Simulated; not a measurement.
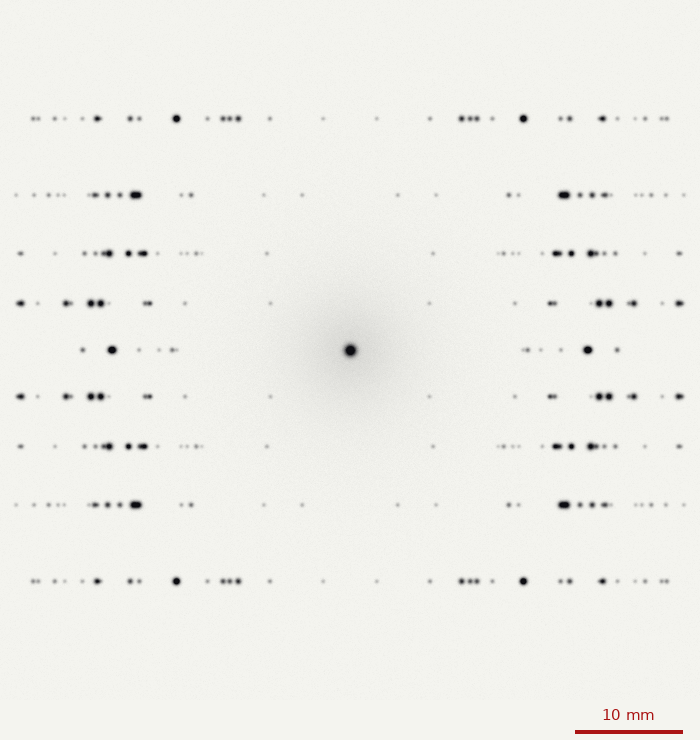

Simulated X-ray rotation photograph: Co Kα radiation (λ = 1.7902 Å), cylindrical film of radius 28.65 mm unrolled, rotation axis vertical and normal to the beam, kinematic intensities without Lorentz or polarisation factors, the film spanning ±63° about the beam; spots down to d = 1.64 Å.

Measure the layer lines and find the identity period along the axis.

Answer. The first layer line lies 4.4 mm from the equator, so tan ν = 0.153, sin ν = 0.151 and the period is λ/sin ν = 11.84 Å. Further lines follow at 9.1, 14.6, 21.8 mm.

The crystal is Ti2S, space group Pnnm (No. 58), a = 11.36 Å, b = 14.03 Å, c = 3.32 Å. Structure: coordinates from a relaxation with DFT PBE, scalar-relativistic, plane waves, PAW.

About which axis was it rotated?

Answer. About [101] (or an equivalent direction), whose length in the conventional cell is 11.838 Å.

The PBE cell relaxation behind this (36 atoms in its input) took 14 min of wall time on 8 threads of Arm Neoverse V2, with a peak memory of 8.6 GiB. The host was shared, and the program was a development build.
